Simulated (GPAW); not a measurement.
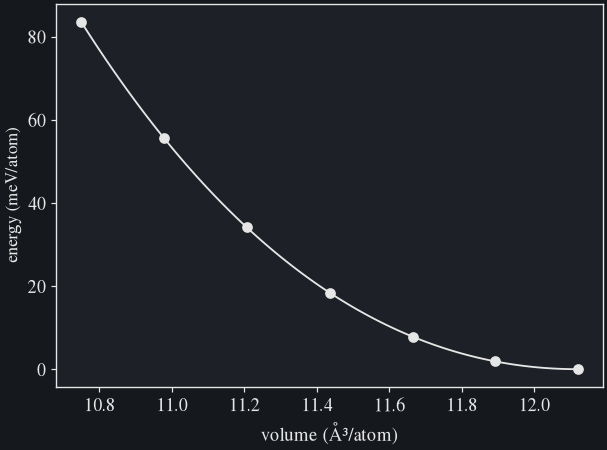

The figure shows the energy against volume.

Method: PAW DFT in plane waves, on a grid or in atomic orbitals, no spin polarisation; energies at scaled volumes of the given cell, shape and fractions fixed, counted from the fit's minimum, third-order Birch-Murnaghan fit (GPAW 26.7.0). Level: PBE.

### For which of these solids was it computed?
A. NaCN, Imm2 (No. 44)
B. Cu, P6_3/mmc (No. 194)
C. AgBr, Fm-3m (No. 225)
D. BaS, Fm-3m (No. 225)

B, Cu: energy from 0.00 meV/atom to 83.60 meV/atom, V0 12.12 Å³/atom, B0 136 GPa. The others give: AgBr, energy from 0.02 meV/atom to 47.94 meV/atom, V0 25.01 Å³/atom, B0 38.7 GPa; NaCN, energy from 0.00 meV/atom to 15.01 meV/atom, V0 16.66 Å³/atom, B0 70.1 GPa; BaS, energy from 0.34 meV/atom to 38.16 meV/atom, V0 33.52 Å³/atom, B0 41.5 GPa.

For AgBr, limits of the calculation: the fit and the printed pressures may not fully agree, or the minimum may lie near the end of the range.

For Cu, limits of the calculation: the fit and the printed pressures may not fully agree, or the minimum may lie near the end of the range; the atomic fractions, and in a volume scan the shape, are frozen while scaling, which makes layered, chain and framework solids too stiff.

For NaCN, limits of the calculation: the atomic fractions, and in a volume scan the shape, are frozen while scaling, which makes layered, chain and framework solids too stiff.

Timing: 4 timed runs behind this (PBE equation of state; inputs of 2 to 3 atoms) needed 96 s to 14 min of wall time each, on one thread of Arm Neoverse V1 or Intel Xeon Platinum 8488C (Sapphire Rapids). The hosts were shared with other jobs.
